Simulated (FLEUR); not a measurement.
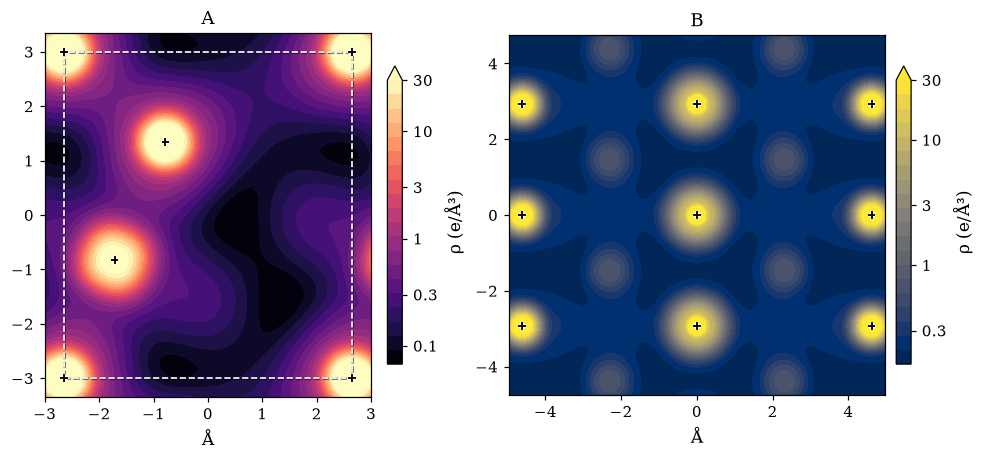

The total electron density of 2 systems, each on a plane through atoms (crosses mark nuclei in the plane).

All numbers below come from FLEUR, Kohn-Sham DFT of a periodic cell, r2SCAN, all-electron.

System 1: Ti₃Al, the (11̄0) plane of the conventional cell. Space group P-6m2; a cell that goes back to a database of computed crystals (as listed there, or changed since), not necessarily the ambient phase.

System 2: FeAs₂, the (001) plane of the conventional cell. Space group Pnnm; spin-polarised.

```yaml
crystal:
  lattice:
    - [5.30120, 0.00000, 0.00000]
    - [0.00000, 5.98580, 0.00000]
    - [0.00000, 0.00000, 2.88220]
  atoms:
    - { symbol: As, position: [0.32370, 0.86240, 0.50000] }
    - { symbol: As, position: [0.67630, 0.13760, 0.50000] }
    - { symbol: As, position: [0.82370, 0.63760, 0.00000] }
    - { symbol: As, position: [0.17630, 0.36240, 0.00000] }
    - { symbol: Fe, position: [0.50000, 0.50000, 0.50000] }
    - { symbol: Fe, position: [0.00000, 0.00000, 0.00000] }
```

**Which map belongs to which system?**

Panel A is system 2, FeAs₂: the plane holds As and Fe. Fe–As (2.36 Å): the density is about 0.55 e/Å³ at the midpoint. Panel B is system 1, Ti₃Al: the plane holds Ti and Al. Al–Al (2.93 Å): ρ is about 0.18 e/Å³ halfway.

Of two timed runs behind this (r2SCAN band structure; inputs of 4 to 6 atoms), the shorter needed 4.2 min of wall time and the longer 9.6 min, on 1 to 4 threads or MPI ranks of Arm Neoverse V2 or Intel Xeon 6975P-C (Granite Rapids). Launch command of the longer: `inpgen -f crystal.txt -profile fastHighL; mpirun -n 4 fleur_MPI -pe_per_kpt 1; mpirun -n 4 fleur_MPI -pe_per_kpt 1 (bands)`. The hosts were shared with other jobs.
